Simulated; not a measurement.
# Energy of Mo$_{3}$Si along a strain of the cell

System: Mo$_{3}$Si (P4₂/mmc, 8 atoms in the cell).
Method: DFT PBEsol, scalar-relativistic, plane waves, PAW, no spin polarisation.

The 5 runs differ only in the geometry, by a strain of the cell at fixed fractional positions. Against run 3, the strain is εzz = η. The structure derives from an entry of the Crystallography Open Database.

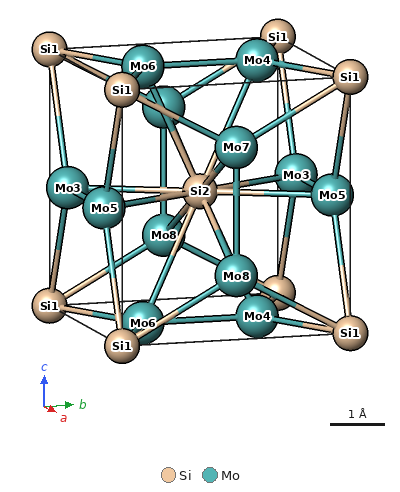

Figure 1. The structure of run 3 (ball-and-stick view of the cell of the calculation, seen slightly off an axis; atoms are numbered from 1 in the order of the input). An atom can appear more than once, as a periodic image.

## Input of run 3
```yaml
crystal:
  lattice:
    - [4.4726583543, 0.0, 0.0]
    - [0.0, 4.4726583543, 0.0]
    - [0.0, 0.0, 4.8615851677]
  atoms:
    - { symbol: Si, position: [0.0, 0.0, 0.0] }
    - { symbol: Si, position: [0.5, 0.5, 0.5] }
    - { symbol: Mo, position: [0.25, 0.0, 0.5] }
    - { symbol: Mo, position: [0.5, 0.75, 0.0] }
    - { symbol: Mo, position: [0.75, 0.0, 0.5] }
    - { symbol: Mo, position: [0.5, 0.25, 0.0] }
    - { symbol: Mo, position: [0.0, 0.5, 0.75] }
    - { symbol: Mo, position: [0.0, 0.5, 0.25] }
basis:
  ecutwfc: 420
kpoints:
  mp_grid: { grid: [8, 8, 8] }
hamiltonian:
  xc: pbesol
scf:
  occupations: { method: gaussian, width: 0.15 }
output:
  forces: true
  stress: true
  eigenvalues: true
```

Command:
```bash
dft run input.yaml --threads 2 --pin off --max-ram 5120MiB --backend cpu --events-out ev --progress --plain --runs-dir out
```

Lattice vectors (Å) and fractional positions of run 3:
```
   4.472658    0.000000    0.000000
   0.000000    4.472658    0.000000
   0.000000    0.000000    4.861585
Si  0.000000  0.000000  0.000000
Si  0.500000  0.500000  0.500000
Mo  0.250000  0.000000  0.500000
Mo  0.500000  0.750000  0.000000
Mo  0.750000  0.000000  0.500000
Mo  0.500000  0.250000  0.000000
Mo  0.000000  0.500000  0.750000
Mo  0.000000  0.500000  0.250000
```

Run 2 differs from it as follows:
```diff
-    - [0.0, 0.0, 4.8615851677]
+    - [0.0, 0.0, 4.667121761]
```

## Results, with one run withheld

| run | strain parameter η (%) | free energy per atom, from the lowest run given (meV) | pressure (GPa) |
| --- | --- | --- | --- |
| 1 | −8.0000 | 497.04 | 112.73 |
| 2 | −4.0000 | ? | ? |
| 3 | 0.0000 | 73.95 | 66.00 |
| 4 | 4.0000 | 6.96 | 49.95 |
| 5 | 8.0000 | 0.00 | 37.28 |

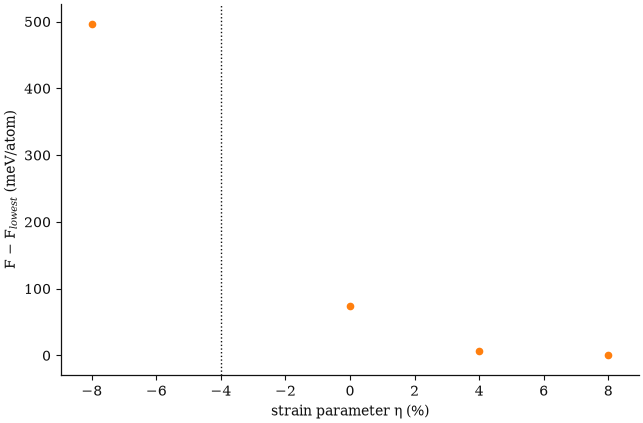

Figure 2. Free energy per atom of the runs given; the dotted line marks run 2.

What should run 2 give?

A quadratic polynomial in the coordinate, fitted to the 4 runs given, misses them by at most 7.93 meV per atom. With x = η − 1.0000, it reads F = 51.73 − 25.517 x + 2.6502 x² (meV per atom). At run 2 it gives 245.57 meV per atom, and the run itself gives 226.58. The fit has its minimum at η = 5.8142 %.

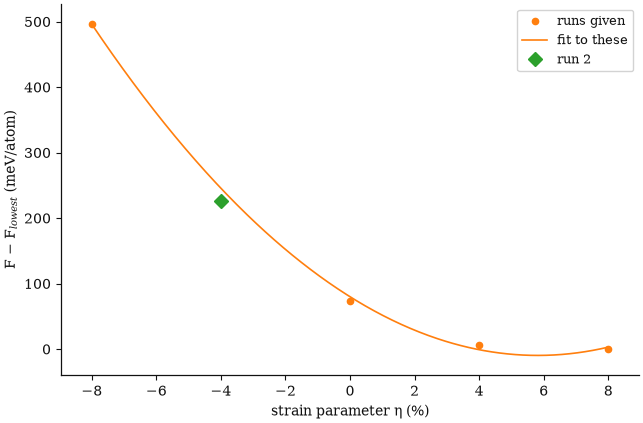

Figure 3. The fit and the withheld run.

## Output, shortened to warnings, some set-up lines, iterations and results (run 2)
```
Basis set: ecut = 420 eV, 1847 PW (Γ), exchange–correlation on 60×60×64 points (8 copies of the dense FFT grid, shifted against one another)
Symmetry: 16 space group operations
k-points: 75 of 512
Initial density: superposition of atomic densities (neutral atoms: chi_scale 0, normalization atom), corrected by the library's trained network
[...]
SCF iter   1: F=—  HF=-30625.723260 eV  |F-HF|=—  |Δ(HF+E_count)|=         —  Δρ=7.92e-3  dr2=3.56e-2  ethr=1.77e-3  ⟨swp⟩=5.2  Hψ=15280  notcnv=0
SCF iter   2: F=—  HF=-30625.720077 eV  |F-HF|=—  |Δ(HF+E_count)|=   3.18e-3  Δρ=4.46e-3  dr2=1.10e-2  ethr=3.87e-5  ⟨swp⟩=1.5  Hψ=5039  notcnv=0
SCF iter   3: F=—  HF=-30625.719247 eV  |F-HF|=—  |Δ(HF+E_count)|=   8.30e-4  Δρ=4.87e-4  dr2=2.18e-4  ethr=1.20e-5  ⟨swp⟩=2.3  Hψ=6015  notcnv=0
SCF iter   4: F=—  HF=-30625.719186 eV  |F-HF|=—  |Δ(HF+E_count)|=   6.16e-5  Δρ=6.53e-5  dr2=3.49e-6  ethr=2.37e-7  ⟨swp⟩=2.0  Hψ=6382  notcnv=0
SCF iter   5: F=—  HF=-30625.719474 eV  |F-HF|=—  |Δ(HF+E_count)|=   2.89e-4  Δρ=1.49e-5  dr2=2.04e-7  ethr=3.79e-9  ⟨swp⟩=2.7  Hψ=7493  notcnv=0
SCF iter   6: F=-30625.719474 eV  HF=-30625.719474 eV  |F-HF|=2.25e-9  |Δ(HF+E_count)|=   6.40e-8  Δρ=2.10e-6  dr2=3.70e-9  ethr=1.09e-10  ⟨swp⟩=8.3  Hψ=15734  notcnv=0
SCF 1 converged in 6 iterations: F = -30625.719474 eV  dr2 = 3.70e-9
SCF converged after 6 iterations
Free energy (F): -30625.719474 eV
Harris-Foulkes:  -30625.719474 eV  (|F-HF|=2.25e-9)
Internal energy: -30625.684665 eV  (E = F + TS)
E sigma→0 (E₀):  -30625.702070 eV
Entropy (-TS):   -0.034810 eV (-4.351 meV/atom)
Fermi energy:    25.268674 eV
--- Per-component energies (eV) ---
  E_band       = 127.270588
  E_kinetic    = 2831.657489
  E_local      = -4583.544325  (includes V_loc(G=0)·N_el)
  E_nonlocal   = 938.351271
  E_hartree    = 1672.110383
  E_xc         = -1239.269313
  E_vxc        = -1511.404363  (∫ρ·V_xc dr)
  E_paw        = -19872.985830  (= ΣΔE_a)
  E_vpaw       = -892.009855  (= ΣTr[D̂ρ^β])
  E_aug_tail   = 0.000187  (compensation charges beyond the density's cutoff)
  E_ewald      = -10373.323444
  E_core_change = 1.318917  (= ΣΔE_core)
  E_smearing   = -0.034810  (= −TS)
  E_closure    = -0.000000  (closes the sum)
  Σ components = -30625.719474   (vs F -30625.719474, Δ=0.00e0)
--- Forces (eV/Å), atoms counted from 1 ---
  atom   1  Si    -0.00000000     0.00000000     0.00000000
  atom   2  Si     0.00000000    -0.00000000     0.00000000
  atom   3  Mo    -0.01268660     0.00000000     0.00000000
  atom   4  Mo     0.00000000    -0.01268660     0.00000000
  atom   5  Mo     0.01268660     0.00000000     0.00000000
  atom   6  Mo     0.00000000     0.01268660     0.00000000
  atom   7  Mo     0.00000000     0.00000000    -0.00000000
  atom   8  Mo     0.00000000     0.00000000    -0.00000000
  max |Σ_I F_I| component: 4.16e-17 eV/Å
--- Stress (GPa, compression-positive) ---
       95.902225       0.000000       0.000000
        0.000000      95.902225       0.000000
        0.000000       0.000000      67.717087
  P = ⅓ Tr σ = 86.5072 GPa (865.072 kbar)
```

Time and hardware: 5 timed runs behind this (PBEsol single point; inputs of 8 atoms) needed 17 to 34 s of wall time each (median 29 s), on 2 threads of AMD EPYC (Zen 3). The hosts were shared with other jobs. The program was a development build.
